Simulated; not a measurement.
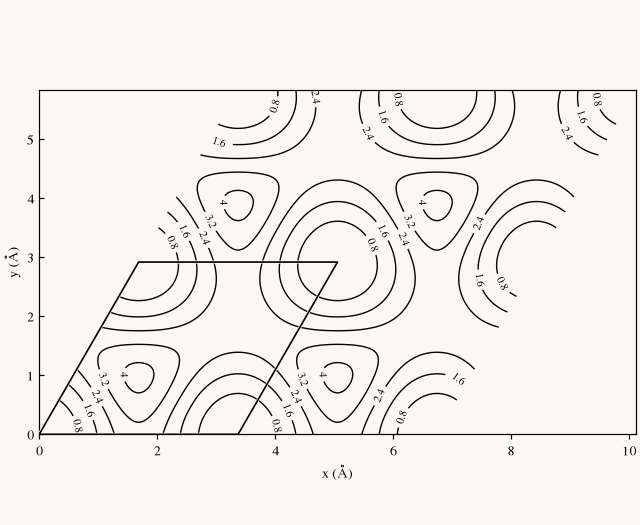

Energy landscape of BAs (F-43m, No. 216; 6 atoms in the cell). 
- Gamma surface: rigid slide across a plane, one fault a cell; the plane is (1 −1 1) of the conventional cell, and the faces at the cut hold As and B.
- Places are given modulo a cell vector. The map is drawn in real space over the plane of the slide.
- Nothing is relaxed (rigid halves, spacing across the cut fixed).
- The grid has 12 × 12 points; 31 points were computed and 113 follow by symmetry.
- Energies are in J/m², from the lowest grid point.
- The band gap closes in part of the range.
- Computed with DFT PBEsol, scalar-relativistic, plane waves, PAW. Settings: cutoff 520 eV, k-mesh 9×9×4 in the order of the run's cell vectors, gaussian smearing 0.05 eV, no spin polarisation.

In the figure: contour lines labelled in J/m², the outline of one cell of the 2 × 2 shown. Between grid points the surface is interpolated. 

**What does the map say about the system?**

The lowest grid point is at (0/12, 0/12) of the cell vectors. No other kind of well shows on this grid. The highest grid point, (4/12, 4/12) of the cell vectors, lies 4.22 J/m² above the lowest. On the interpolated surface the easiest way out of the lowest well to its copy in the next cell or period passes a barrier of about 2.8 J/m².

The values on the grid:

| slide along a2 ↓, slide along a1 → | 0/12 | 1/12 | 2/12 | 3/12 | 4/12 | 5/12 | 6/12 | 7/12 | 8/12 | 9/12 | 10/12 | 11/12 |
| --- | --- | --- | --- | --- | --- | --- | --- | --- | --- | --- | --- | --- |
| 11/12 | 0.14 | 0.14 | 0.40 | 0.92 | 1.61 | 2.29 | 2.75 | 2.75 | 2.29 | 1.61 | 0.92 | 0.40 |
| 10/12 | 0.56 | 0.44 | 0.56 | 0.92 | 1.47 | 2.08 | 2.58 | 2.77 | 2.58 | 2.08 | 1.47 | 0.92 |
| 9/12 | 1.23 | 1.02 | 1.02 | 1.23 | 1.61 | 2.08 | 2.51 | 2.77 | 2.77 | 2.51 | 2.08 | 1.61 |
| 8/12 | 2.01 | 1.81 | 1.74 | 1.81 | 2.01 | 2.29 | 2.58 | 2.77 | 2.83 | 2.77 | 2.58 | 2.29 |
| 7/12 | 2.68 | 2.62 | 2.59 | 2.59 | 2.62 | 2.68 | 2.75 | 2.77 | 2.77 | 2.77 | 2.77 | 2.75 |
| 6/12 | 2.97 | 3.18 | 3.34 | 3.40 | 3.34 | 3.18 | 2.97 | 2.75 | 2.58 | 2.51 | 2.58 | 2.75 |
| 5/12 | 2.68 | 3.18 | 3.66 | 3.96 | 3.96 | 3.66 | 3.18 | 2.68 | 2.29 | 2.08 | 2.08 | 2.29 |
| 4/12 | 2.01 | 2.62 | 3.34 | 3.96 | 4.22 | 3.96 | 3.34 | 2.62 | 2.01 | 1.61 | 1.47 | 1.61 |
| 3/12 | 1.23 | 1.81 | 2.59 | 3.40 | 3.96 | 3.96 | 3.40 | 2.59 | 1.81 | 1.23 | 0.92 | 0.92 |
| 2/12 | 0.56 | 1.02 | 1.74 | 2.59 | 3.34 | 3.66 | 3.34 | 2.59 | 1.74 | 1.02 | 0.56 | 0.40 |
| 1/12 | 0.14 | 0.44 | 1.02 | 1.81 | 2.62 | 3.18 | 3.18 | 2.62 | 1.81 | 1.02 | 0.44 | 0.14 |
| 0/12 | 0.00 | 0.14 | 0.56 | 1.23 | 2.01 | 2.68 | 2.97 | 2.68 | 2.01 | 1.23 | 0.56 | 0.14 |

The whole map (31 points run) took 11 min on 2 threads of Arm Neoverse V2, on a shared host.
